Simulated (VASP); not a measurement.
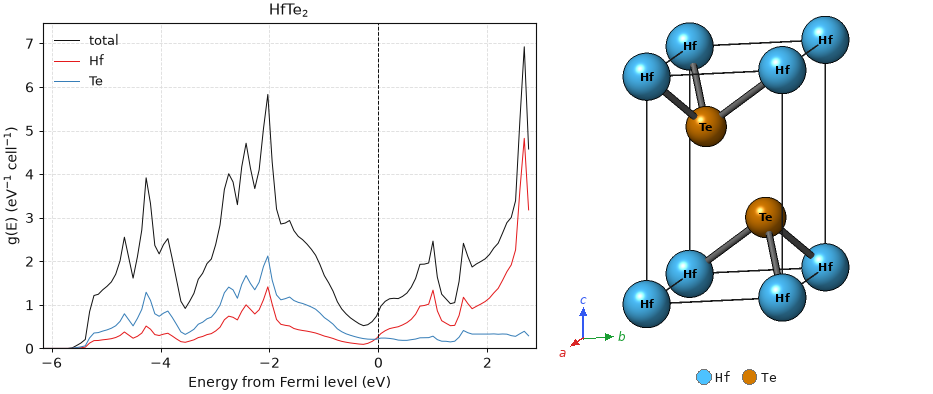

Write a caption that states what the plot shows.

Density of states of CdI2-type HfTe2, space group P-3m1 (No. 164), 3 atoms in the cell (a = 3.885 Å, c = 6.550 Å (hexagonal axes)), beside the structure. Computed with VASP 6.6.1: PBE, VASP PAW PBE potentials, release 64 (Hf_pv, Te), no spin polarisation, no spin-orbit coupling, 12×12×5 k mesh in the self-consistent step, 520 eV cutoff, Methfessel-Paxton smearing of 0.1 eV. Energies are counted from the Fermi level. The partial curves are projected inside the PAW spheres; the rest of the total lies in parts that aren't drawn and between the spheres.

It is a metal. The density of states at the Fermi level is about 0.85 per eV and cell (mean within 0.25 eV), or 0.28 per atom. By projected weight, the states within 0.3 eV of the Fermi level are Hf (56 %) and Te (44 %). The tallest peak in the window is at −2.0 eV; by projected weight it is Te (62 %) and Hf (38 %).

The density of states was taken on a 18×18×8 mesh with the tetrahedron method. Spin-orbit coupling is left out, which matters for Hf and Te. The cell was derived from a database entry in an earlier step, so it needn't be the measured one.

Run time: the VASP run behind this (3 atoms in its input) took 83 s (wall time) on 4 MPI ranks of AMD EPYC 7R13 (Zen 3). Command: `mpirun -np 4 vasp_std > vasp.out`. The host was shared with other jobs.
